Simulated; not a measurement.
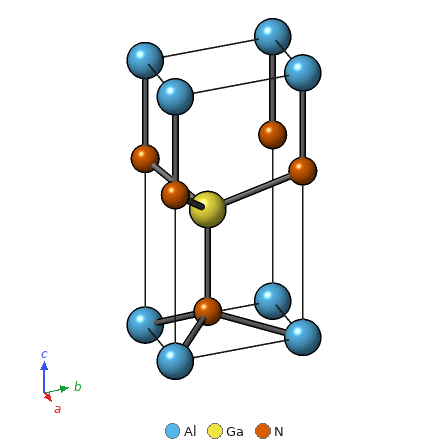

System: AlGaN₂, space group P3m1 (No. 156). The picture shows the cell.

Starting cell:
```yaml
crystal:
  lattice:
    - [3.14528, 0.00000, 0.00000]
    - [-1.57264, 2.72389, 0.00000]
    - [0.00000, 0.00000, 5.09689]
  atoms:
    - { symbol: Al, position: [0.00000, 0.00000, 0.99926] }
    - { symbol: Ga, position: [0.66667, 0.33333, 0.49717] }
    - { symbol: N, position: [0.66667, 0.33333, 0.11180] }
    - { symbol: N, position: [0.00000, 0.00000, 0.62816] }
```

Computed with an electronic-structure code: biaxial strain in the xy plane and strain along z of a crystal, fractional coordinates fixed, by plane-wave density functional theory with PAW datasets, free energies less that of the undisturbed cell. Level: r2SCAN, no spin polarisation.

```
       setting                   value
   wave cutoff                  500 eV
        k mesh                 12×12×6
   occupations                Gaussian
smearing width                 0.05 eV
       k shift  (0, 0, 0) (mesh steps)
         start                as given
```

What does the calculation give for the map of the energy change over strain zz and strain xx = yy? The grid: strain zz −0.08, −0.04, 0, 0.04, 0.08 ; strain xx = yy −0.08, −0.04, 0, 0.04, 0.08.

At the origin the energy is lower than all eight neighbouring grid points, so a minimum lies at or close to the given structure. The energy change is least, 0 meV/atom, at strain zz of 0 and strain xx = yy of 0, and largest, 507 meV/atom, at strain zz of −0.08 and strain xx = yy of −0.08. Near the origin the softest direction lies along strain zz, turned by about 11° so that strain xx = yy takes the opposite sign; the curvature across the valley is 2.5 times that along it.

Energy change (meV/atom); rows strain xx = yy, columns strain zz:
```csv
,-0.08,-0.04,0,0.04,0.08
-0.08,507,365,301,292,325
-0.04,228,110,65,75,123
0,126,28,0,24,85
0.04,150,69,56,92,162
0.08,261,196,195,241,320
```

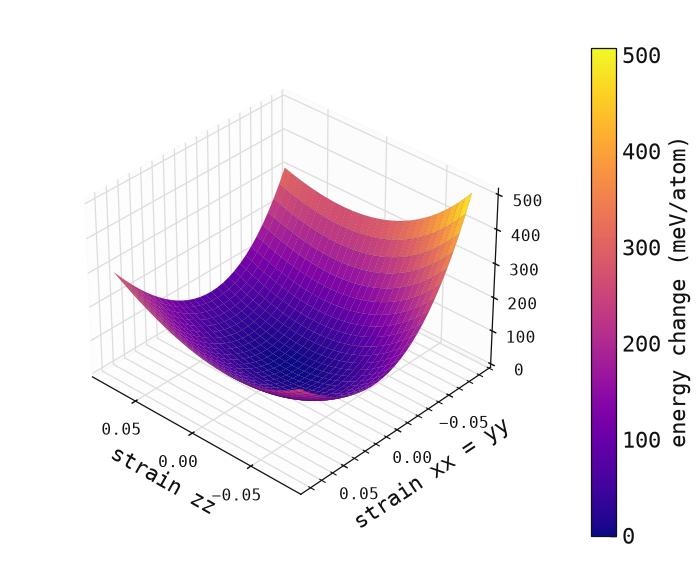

Note: reference crystal is not relaxed.

Time and hardware: 25 of the runs behind this (r2SCAN single point; inputs of 4 atoms) needed 10 to 22 s of wall time each (median 14 s), on one thread of Arm Neoverse V2 or Intel Xeon at 2.7 GHz. Launch command: `dft run input.yaml --threads 1 --pin off --max-ram 2560MiB --backend cpu --events-out ev --progress --plain --runs-dir out`. The hosts were shared, so the times are rough. The program was a development build.
